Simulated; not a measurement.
```cif
data_structure
_symmetry_space_group_name_H-M 'P 1'
_symmetry_Int_Tables_number 1
_cell_length_a 3.1836
_cell_length_b 3.1836
_cell_length_c 3.1836
_cell_angle_alpha 90.000
_cell_angle_beta 90.000
_cell_angle_gamma 90.000
_cell_volume 32.27
loop_
_atom_site_label
_atom_site_type_symbol
_atom_site_fract_x
_atom_site_fract_y
_atom_site_fract_z
_atom_site_occupancy
W1 W 0.00000 0.00000 0.00000 1
W2 W 0.50000 0.50000 0.50000 1
```

Space group Im-3m.

All numbers below come from DFT PBE, scalar-relativistic, plane waves, PAW.

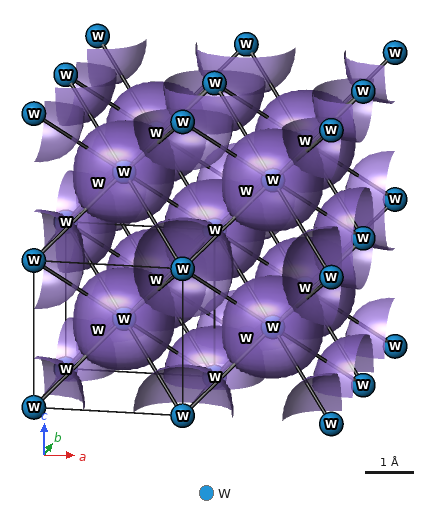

W. Isosurface of the valence electron density at 0.5 e/Å³ (purple), seen slightly off an axis. Sticks mark near contacts.

The density is the valence pseudo-density of a PAW calculation; it isn't the true density close to the nuclei.

> Which contacts does the surface bridge?

At this value the density breaks into separate islands; it holds about 75 % of the electrons treated as valence (semicore included). It bridges none of the near contacts. It is pinched off along the sampled W–W (2.76 Å) contacts. On the grid the lowest density along these lines, outside the cores, is 0.4 e/Å³ (W–W, 2.76 Å).

> Does the calculation make it a metal, or give it a gap?

It has no gap at the Fermi level at this level of theory.

A run of the PBE single point behind this took 5.7 s of wall time on one thread of AMD EPYC (Zen 3), with a peak memory of 0.3 GiB. Command: `dft run input.yaml --threads 1 --pin off --max-ram 2560MiB --backend cpu --events-out ev --progress --plain --runs-dir out`. The host was shared with other jobs. The program was a development build.
